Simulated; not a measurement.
Hf₂S: single-point calculation

The run: single-point calculation of Hf₂S (P6₃/mmc, 6 atoms in the cell). Method and program: DFT PBEsol, scalar-relativistic, plane waves, PAW, no spin polarisation.

The structure derives from a Materials Project entry.

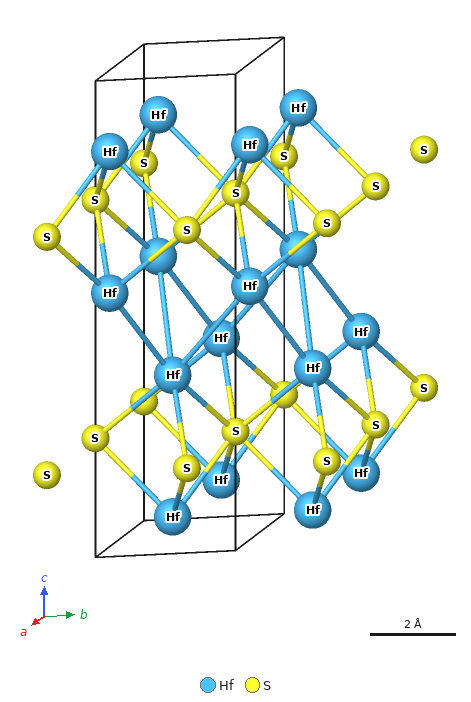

**Figure 1.** The input geometry (ball-and-stick view of the cell of the calculation, repeated 2 × 2 × 1, seen slightly off an axis). An atom can appear more than once, as a periodic image. Near neighbours in the periodic cell (some may lie outside the picture): Hf has 3 Hf at 3.05 Å and 3 S at 2.60 Å; S has 6 Hf at 2.60 Å.

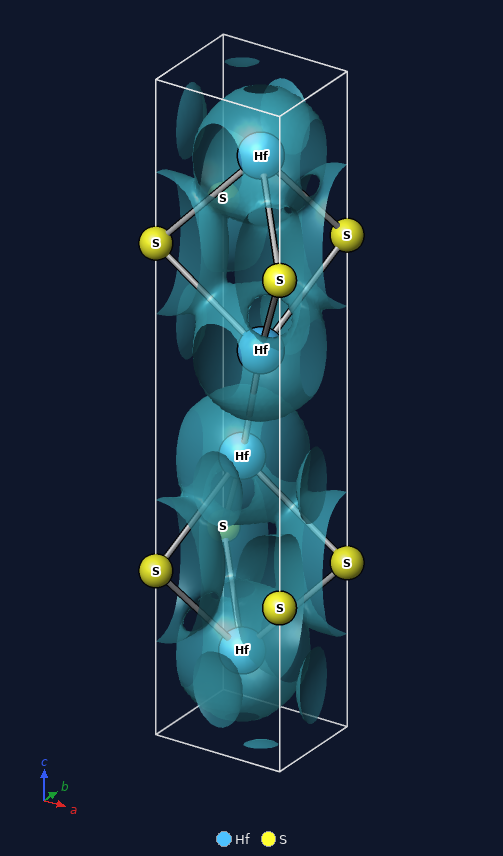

**Figure 2.** Isosurface of the valence charge density (pseudo) at 0.3 e/Å³ (cyan), seen slightly off an axis. Sticks mark near contacts. The outline is the cell set on symmetry axes. At this value the density is joined into sheets; it holds about 90 % of the electrons treated as valence (semicore included). It is pinched off along the Hf–Hf (3.05 Å) contacts. On the grid the lowest density along these lines, outside the cores, is 0.37 e/Å³ (Hf–S, 2.60 Å) and 0.21 e/Å³ (Hf–Hf, 3.05 Å). In a PAW calculation such maps are meaningful between the atoms, not at the nuclei.

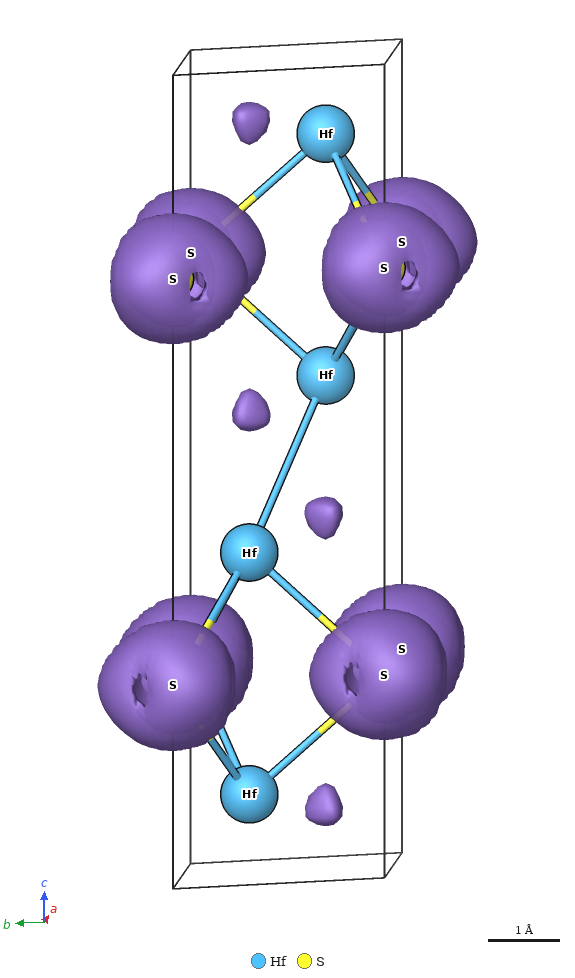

**Figure 3.** Isosurface of the ELF at 0.8 (purple), seen at an oblique angle. Core shells and regions of very low density are left out. Sticks mark near contacts. The outline is the cell set on symmetry axes. Along the contacts the grid gives the following. Hf–S (2.60 Å): the ELF is about 0.30 at the midpoint; a polar contact without a shared pair, in a metal. Hf–Hf (3.05 Å): the ELF is about 0.25 at the midpoint (no shared electron pair).

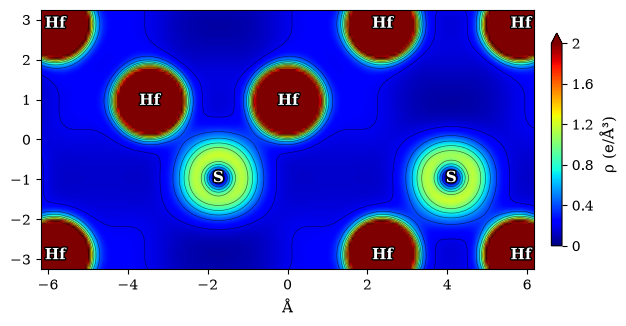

**Figure 4.** Valence pseudo-density on the (110) plane of the conventional cell. Hf–S (2.60 Å): the density is about 0.38 e/Å³ at the midpoint. Hf–Hf (3.05 Å): the density is about 0.21 e/Å³ at the midpoint. Away from the nuclei the density in this plane falls to 0.07 e/Å³ at its lowest.

The input and output of the run follow.

**Input file**
```yaml
crystal:
  lattice:
    - [3.346531025, 0.0, 0.0]
    - [-1.6732655125, 2.8981808822, 0.0]
    - [0.0, 0.0, 11.6642358415]
  atoms:
    - { symbol: Hf, position: [0.6666666667, 0.3333333333, 0.8986176336] }
    - { symbol: Hf, position: [0.3333333333, 0.6666666667, 0.3986176336] }
    - { symbol: Hf, position: [0.6666666667, 0.3333333333, 0.6013823664] }
    - { symbol: Hf, position: [0.3333333333, 0.6666666667, 0.1013823664] }
    - { symbol: S, position: [0.0, 0.0, 0.75] }
    - { symbol: S, position: [0.0, 0.0, 0.25] }
basis:
  ecutwfc: 420
kpoints:
  mp_grid: { grid: [18, 18, 4] }
hamiltonian:
  xc: pbesol
scf:
  occupations: { method: gaussian, width: 0.15 }
output:
  forces: true
  stress: true
  eigenvalues: true
  write_density: true
  write_potential: true
  elf: true
  volumetric_format: npy
```

Run as:
```bash
dft run input.yaml --threads 1 --pin off --max-ram 2560MiB --backend cpu --events-out ev --progress --plain --runs-dir out
```

**Log**
```
Engine: dft, aarch64-unknown-linux-gnu
Pseudopotentials: kind: paw
Pseudopotential: Hf, paw, valence charge 26, recommended cutoff 420 eV (normal), Hf.paw
Pseudopotential: S, paw, valence charge 6, recommended cutoff 420 eV (normal), S.paw
Functional definition: PBEsol
  exchange = pbesol_x
  correlation = pbesol_c
Crystal: 6 atoms, lattice volume = 113.130 Å³
Basis set: ecut = 420 eV, 2259 PW (Γ), exchange–correlation on 48×48×160 points (8 copies of the dense FFT grid, shifted against one another)
Bands: 70, of which v1, the nominal top of the filled ones, is band 58 counted from 1 (57 counted from 0)
Symmetry: 24 space group operations
Space group: P63/mmc (ITA 194), of the structure as read, at distance tolerance 4.8e-5 Å
k-points: 111 of 1296
Non-local potential: Hf, projectors of the file, l = 0: 3, l = 1: 2, l = 2: 2, l = 3: 3
Non-local potential: S, projectors of the file, l = 0: 2, l = 1: 2, l = 2: 2
PAW form: soft (Blöchl's): semilocal exchange-correlation on the pseudo side does not see the compensation charge
PAW frozen core: Hf, regenerated for the run's functional, and the local potential with it (the file was generated under x = pbe(κ = 0.804, μ = 0.2195149727645171), c = pbe(β = 0.06672455060314922))
PAW frozen core: S, regenerated for the run's functional, and the local potential with it (the file was generated under x = pbe(κ = 0.804, μ = 0.2195149727645171), c = pbe(β = 0.06672455060314922))
PAW one-centre angular grid: Hf, 590 points (default); XC on 64 Gauss nodes
PAW one-centre angular grid: S, 110 points (default); XC on 64 Gauss nodes
Initial density: superposition of atomic densities (neutral atoms: chi_scale 0, normalization atom), corrected by the library's trained network
Initial wavefunctions: pseudopotential atomic-orbital guess
Functional: x = pbesol(κ = 0.804, μ = 0.12345679012345678), c = pbesol(β = 0.046)
SCF iter   1: F=—  HF=-64168.556762 eV  |F-HF|=—  |Δ(HF+E_count)|=         —  Δρ=5.04e-3  dr2=4.73e-2  ethr=1.77e-3  ⟨swp⟩=5.0  Hψ=25065  notcnv=0
preconditioner: auto → Kerker (q_TF=auto, 2.740 Å⁻¹)  [metal: Δε(μ)=0.006 eV  Ē_g=17.074 eV  σ=0.150 eV  W_gap=0.02  n_scr=52 (ndim 8)  ℏωp=36.3 eV  f_vac=0.000  D(μ)=2.43/eV (n_scr^D=6)]
SCF iter   2: F=—  HF=-64168.553737 eV  |F-HF|=—  |Δ(HF+E_count)|=   3.03e-3  Δρ=3.21e-3  dr2=2.22e-2  ethr=4.08e-5  ⟨swp⟩=1.7  Hψ=9115  notcnv=0
SCF iter   3: F=—  HF=-64168.549996 eV  |F-HF|=—  |Δ(HF+E_count)|=   3.74e-3  Δρ=7.05e-4  dr2=1.20e-3  ethr=1.91e-5  ⟨swp⟩=2.0  Hψ=11114  notcnv=0
SCF iter   4: F=—  HF=-64168.549592 eV  |F-HF|=—  |Δ(HF+E_count)|=   4.03e-4  Δρ=4.84e-4  dr2=4.47e-4  ethr=1.03e-6  ⟨swp⟩=2.0  Hψ=11810  notcnv=0
SCF iter   5: F=—  HF=-64168.549485 eV  |F-HF|=—  |Δ(HF+E_count)|=   1.07e-4  Δρ=1.69e-4  dr2=3.31e-5  ethr=3.85e-7  ⟨swp⟩=2.0  Hψ=11907  notcnv=0
SCF iter   6: F=—  HF=-64168.549527 eV  |F-HF|=—  |Δ(HF+E_count)|=   4.12e-5  Δρ=5.54e-5  dr2=5.42e-6  ethr=2.86e-8  ⟨swp⟩=2.0  Hψ=7736  notcnv=0
SCF iter   7: F=—  HF=-64168.549526 eV  |F-HF|=—  |Δ(HF+E_count)|=   4.59e-7  Δρ=1.14e-5  dr2=2.00e-7  ethr=4.67e-9  ⟨swp⟩=2.0  Hψ=11919  notcnv=0
SCF iter   8: F=-64168.549526 eV  HF=-64168.549526 eV  |F-HF|=5.23e-9  |Δ(HF+E_count)|=   1.23e-8  Δρ=2.39e-6  dr2=1.01e-8  ethr=8.62e-11  ⟨swp⟩=12.5  Hψ=55725  notcnv=0
SCF 1 converged in 8 iterations: F = -64168.549526 eV  dr2 = 1.01e-8
  greatest PAW one-centre occupation: 0.998 electrons in one spin orbital (limit 2), on the Hf atom at site 2 (counted from 0), in its partial waves of l = 3
SCF converged after 8 iterations
Free energy (F): -64168.549526 eV
Harris-Foulkes:  -64168.549526 eV  (|F-HF|=5.23e-9)
Internal energy: -64168.521418 eV  (E = F + TS)
E sigma→0 (E₀):  -64168.535472 eV
Entropy (-TS):   -0.028109 eV (-4.685 meV/atom)
Fermi energy:    18.731420 eV
--- Per-component energies (eV) ---
  E_band       = 118.448587
  E_kinetic    = 1916.235087
  E_local      = -22001.323514  (includes V_loc(G=0)·N_el)
  E_nonlocal   = -4898.420285
  E_hartree    = 10337.807824
  E_xc         = -1386.867966
  E_vxc        = -1243.808944  (∫ρ·V_xc dr)
  E_paw        = -28396.512271  (= ΣΔE_a)
  E_vpaw       = 5670.153833  (= ΣTr[D̂ρ^β])
  E_aug_tail   = -0.000002  (compensation charges beyond the density's cutoff)
  E_ewald      = -19744.568556
  E_core_change = 5.128265  (= ΣΔE_core)
  E_smearing   = -0.028109  (= −TS)
  E_closure    = 0.000000  (closes the sum)
  Σ components = -64168.549526   (vs F -64168.549526, Δ=0.00e0)
--- Forces (eV/Å), atoms counted from 1 ---
  atom   1  Hf     0.00000000     0.00000000     0.02389656
  atom   2  Hf     0.00000000    -0.00000000     0.02389656
  atom   3  Hf     0.00000000     0.00000000    -0.02389656
  atom   4  Hf    -0.00000000    -0.00000000    -0.02389656
  atom   5  S     -0.00000000    -0.00000000     0.00000000
  atom   6  S      0.00000000     0.00000000     0.00000000
  max |Σ_I F_I| component: 1.85e-17 eV/Å
--- Stress (GPa, compression-positive) ---
       -0.063643       0.000000       0.000000
       -0.000000      -0.063643       0.000000
        0.000000       0.000000       0.152577
  P = ⅓ Tr σ = 0.0084 GPa (0.084 kbar)
--- Band table (eV; the first three rows and the last of 111) ---
  k-point 0: bands = ["-43.3686", "-43.3650", "-43.3213", "-43.3176", "-12.4488", "-12.3130", "-11.9859", "-11.8810", "-11.8810", "-11.8701", "-11.8701", "-11.8370", "-11.7823", "-11.7823", "-11.7712", "-11.7712", "3.2383", "3.3685", "6.6556", "6.6585", "6.6585", "6.6689", "6.6709", "6.6709", "6.6720", "6.6720", "6.6774", "6.6774", "6.6821", "6.6829", "6.6944", "6.7005", "6.7032", "6.7047", "6.7047", "6.7058", "6.7058", "6.7076", "6.7124", "6.7124", "6.7200", "6.7200", "6.7465", "6.7466", "6.7501", "6.7502", "10.7687", "11.6972", "14.1958", "15.2540", "15.2540", "15.4475", "15.4475", "15.6453", "17.2250", "18.6043", "18.7066", "19.1979", "19.1979", "19.2848", "19.2848", "19.5645", "19.5645", "20.5970", "20.5970", "21.3409", "21.7053", "21.7053", "21.9828", "22.0075"]
  k-point 1: bands = ["-43.3681", "-43.3656", "-43.3207", "-43.3181", "-12.4333", "-12.3396", "-11.9574", "-11.8795", "-11.8795", "-11.8719", "-11.8719", "-11.8544", "-11.7805", "-11.7805", "-11.7726", "-11.7726", "3.2569", "3.3489", "6.6567", "6.6599", "6.6599", "6.6655", "6.6683", "6.6683", "6.6730", "6.6730", "6.6766", "6.6766", "6.6831", "6.6853", "6.6926", "6.6983", "6.7055", "6.7066", "6.7066", "6.7068", "6.7068", "6.7083", "6.7122", "6.7122", "6.7184", "6.7184", "6.7465", "6.7466", "6.7502", "6.7502", "10.8757", "11.5165", "14.4430", "15.2806", "15.2806", "15.4172", "15.4172", "15.4515", "17.3120", "18.0400", "19.1288", "19.1288", "19.2209", "19.2209", "19.3840", "19.8286", "19.8286", "20.6699", "20.6699", "20.8858", "21.3443", "21.3443", "21.7960", "21.7960"]
  k-point 2: bands = ["-43.3669", "-43.3669", "-43.3194", "-43.3194", "-12.3914", "-12.3914", "-11.9010", "-11.9010", "-11.8759", "-11.8759", "-11.8759", "-11.8759", "-11.7764", "-11.7764", "-11.7764", "-11.7764", "3.3024", "3.3024", "6.6602", "6.6602", "6.6636", "6.6636", "6.6636", "6.6636", "6.6747", "6.6747", "6.6747", "6.6747", "6.6854", "6.6854", "6.6941", "6.6941", "6.7080", "6.7080", "6.7080", "6.7080", "6.7080", "6.7080", "6.7144", "6.7144", "6.7144", "6.7144", "6.7465", "6.7465", "6.7502", "6.7502", "11.1633", "11.1633", "14.9697", "14.9697", "15.3470", "15.3470", "15.3470", "15.3470", "17.5845", "17.5845", "19.1287", "19.1287", "19.1287", "19.1287", "20.1568", "20.1568", "20.3459", "20.3459", "20.3459", "20.3459", "21.3943", "21.3943", "21.3943", "21.3943"]
  k-point 110: bands = ["-43.3225", "-43.3225", "-43.3191", "-43.3191", "-12.2626", "-12.2626", "-12.2201", "-12.2201", "-12.2032", "-12.2032", "-12.0113", "-12.0113", "-11.9364", "-11.9364", "-11.8843", "-11.8843", "4.5670", "4.5670", "6.6699", "6.6699", "6.6793", "6.6793", "6.6813", "6.6813", "6.6826", "6.6826", "6.6885", "6.6885", "6.6915", "6.6915", "6.6974", "6.6974", "6.6983", "6.6983", "6.7026", "6.7026", "6.7108", "6.7108", "6.7146", "6.7146", "6.7338", "6.7338", "6.7340", "6.7340", "6.7619", "6.7619", "12.1348", "12.1348", "12.3712", "12.3712", "13.0990", "13.0990", "17.0323", "17.0323", "17.5045", "17.5045", "17.9892", "17.9892", "18.9042", "18.9042", "20.9598", "20.9598", "21.5899", "21.5899", "22.0545", "22.0545", "22.8232", "22.8232", "22.9701", "22.9701"]
```

**Results in brief**

```json
{"quantity": "outcome", "value": "converged"}
{"quantity": "space group (tolerance 0.01 Å)", "value": "P6₃/mmc (194)"}
{"quantity": "electrons treated", "value": "116"}
{"quantity": "free energy", "value": "−64168.5495 eV"}
{"quantity": "Fermi energy", "value": "18.731 eV"}
{"quantity": "gap on the k-point mesh", "value": "none (metallic)"}
{"quantity": "pressure", "value": "0.01 GPa"}
{"quantity": "largest force (length of the vector)", "value": "0.024 eV/Å"}
{"quantity": "hardware", "value": "1 thread of Arm Neoverse N1, 60 GiB of memory available, shared host"}
{"quantity": "wall time", "value": "1.8 min"}
{"quantity": "peak memory", "value": "0.79 GiB"}
```

Spin–orbit coupling is left out, which matters for Hf.
